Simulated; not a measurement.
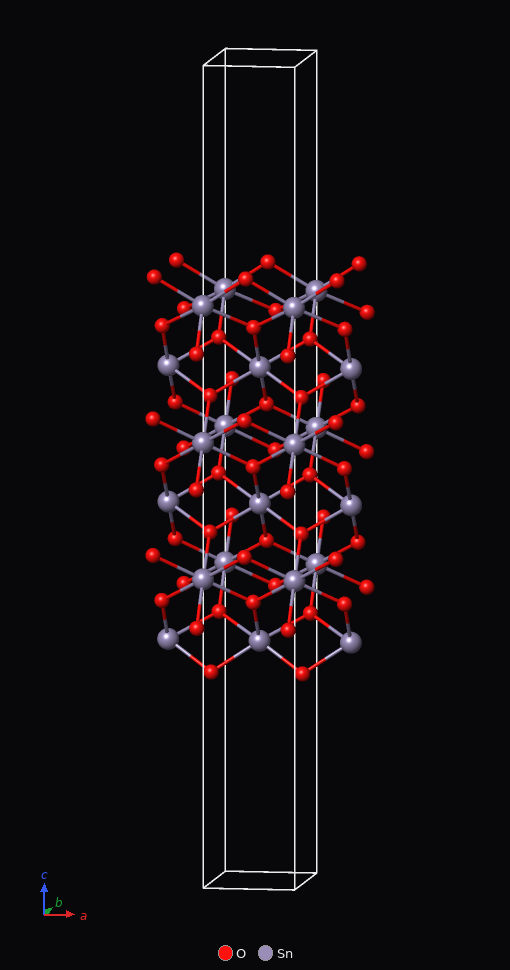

The crystal in a ball-and-stick representation, seen from the side at a slight tilt. The edges of the simulation cell are marked. Atoms of adjacent cells appear where they bond to atoms in the box.

SnO2, a = 3.21 Å, b = 4.77 Å, c = 28.77 Å, α = 90.00°, β = 90.00°, γ = 90.00°.

Setup: unnamed code, DFT PBEsol, scalar-relativistic, plane waves, PAW; a basis cut at 420 eV, k-points on an 8×6×1 grid, Gaussian smearing of 0.05 eV, no spin polarisation.

### What is the electronic character?

A semiconductor at this level, with a gap of 1.38 eV on the k-mesh (the true edges may lie between mesh points, so the gap can be somewhat smaller).

Provenance: a structure based on an entry of the Crystallography Open Database, from which, or from its relaxed cell, a slab was cut. The atoms were relaxed in a fixed cell with DFT PBEsol, scalar-relativistic, plane waves, PAW.

The PBEsol relaxation behind this (18 atoms in its input) needed 3.4 min (wall time) on 2 threads of Intel Xeon Platinum 8488C (Sapphire Rapids), with a peak memory of 1.2 GiB. The host was shared, so the time is rough. The program was a development build.
